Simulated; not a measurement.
NiCl$_{2}$

Input file:

```
crystal:
  lattice:
    - [1.75961038, 1.0159115266, 5.7395514042]
    - [-1.75961038, 1.0159115266, 5.7395514042]
    - [0.0, -2.0318230531, 5.7395514042]
  atoms:
    - { symbol: Ni, position: [0.0, 0.0, 0.0], spin: 1.0 }
    - { symbol: Cl, position: [0.75, 0.75, 0.75] }
    - { symbol: Cl, position: [0.25, 0.25, 0.25] }
hamiltonian:
  xc: pbe
  pseudopotentials: { kind: paw }
magnetization:
  spin_polarized: true
kpoints:
  mp_grid: { grid: [9, 9, 9] }
scf:
  occupations: { method: fermi_dirac, width: 0.05 }
output:
  forces: true
  stress: true
  eigenvalues: true
  write_density: true
  write_potential: true
  elf: true
  volumetric_format: npy
```

Launched as:

```sh
dft run input.yaml --threads 2 --pin off --max-ram 5632MiB --backend cpu --events-out ev --progress --plain --runs-dir out
```

Below, planes, directions and counts refer to the conventional cell (a = 3.52 Å, b = 3.52 Å, c = 17.22 Å, α = 90.00°, β = 90.00°, γ = 120.00°).

Space group R-3m; not relaxed (largest force 1.1 eV/Å); computed pressure about −4 GPa in this cell; spin-polarised.

Method: Kohn-Sham DFT of a periodic cell, PBE, built-in PAW.

In a PAW calculation such maps are meaningful between the atoms, not at the nuclei.

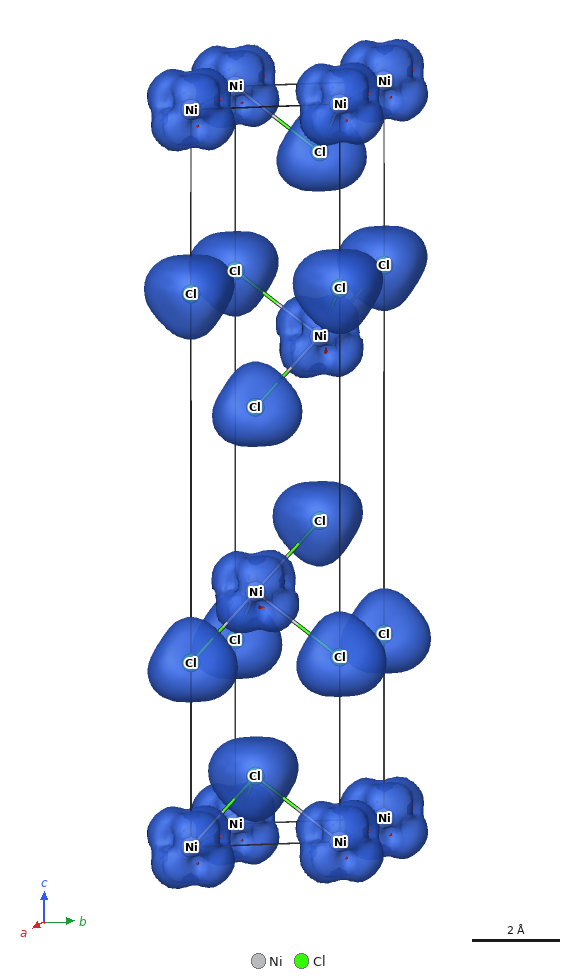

Figure 1. Isosurfaces of the spin density at +0.02 (blue) and −0.02 e/Å³ (red), seen slightly off an axis. Sticks mark near contacts.

### Which atoms carry the moments, and with what signs?

The spin density sits on Ni: +1.5 μB (×3) in one cell of 9 atoms, with smaller moments on Cl (up to +0.21 μB): parallel moments, as they must be, since the calculation's own cell holds one magnetic site. The cell of the calculation (3 atoms) carries 2.0 μB of net spin moment.

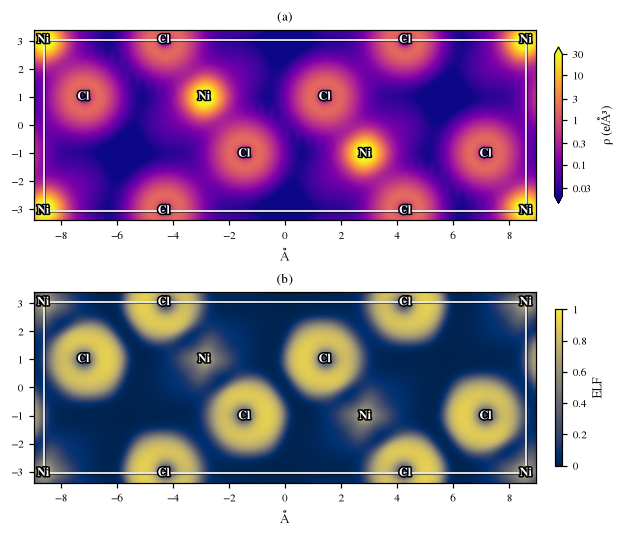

Figure 2. (a) valence charge density (pseudo); (b) electron localisation function on the (110) plane of the conventional cell.

### Interpret the plot.

- The plane passes through Ni and Cl nuclei.
- Ni–Cl (2.49 Å): ρ at the midpoint is about 0.36 e/Å³, with its minimum of 0.32 e/Å³ about 1.1 Å from Ni; the ELF peaks at about 0.85 in the valence shell of Cl, 0.7 Å from its nucleus, and is about 0.40 at the midpoint.
- Between the atoms the lowest density in this plane is 0.007 e/Å³.
- The features right at Ni lie inside the PAW spheres, where the map follows smoothed inner orbitals and isn't to be read closely.

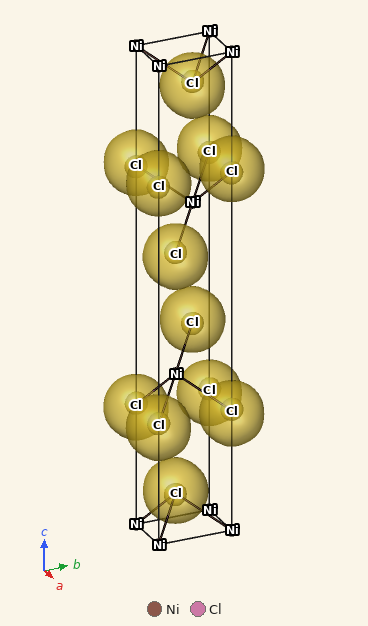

Figure 3. Isosurface of the ELF at 0.7 (yellow), seen slightly off an axis. Core shells and regions of very low density are left out. Sticks mark near contacts.

### What do the ELF domains correspond to?

The ELF exceeds this value in six regions wrapped around Cl (the valence shell of each), counted in one cell of 9 atoms. Any copies at cell faces, edges or corners count once.

### Metal or insulator at this level of theory?

It is gapped, with a Kohn–Sham gap of 1.1 eV on the k-point mesh, an upper bound to the gap of this method.

A run of the PBE single point behind this (3 atoms in its input) took 13 s of wall time on 2 threads of Arm Neoverse V1, with a peak memory of 0.46 GiB. The host was shared with other jobs. The program was a development build.
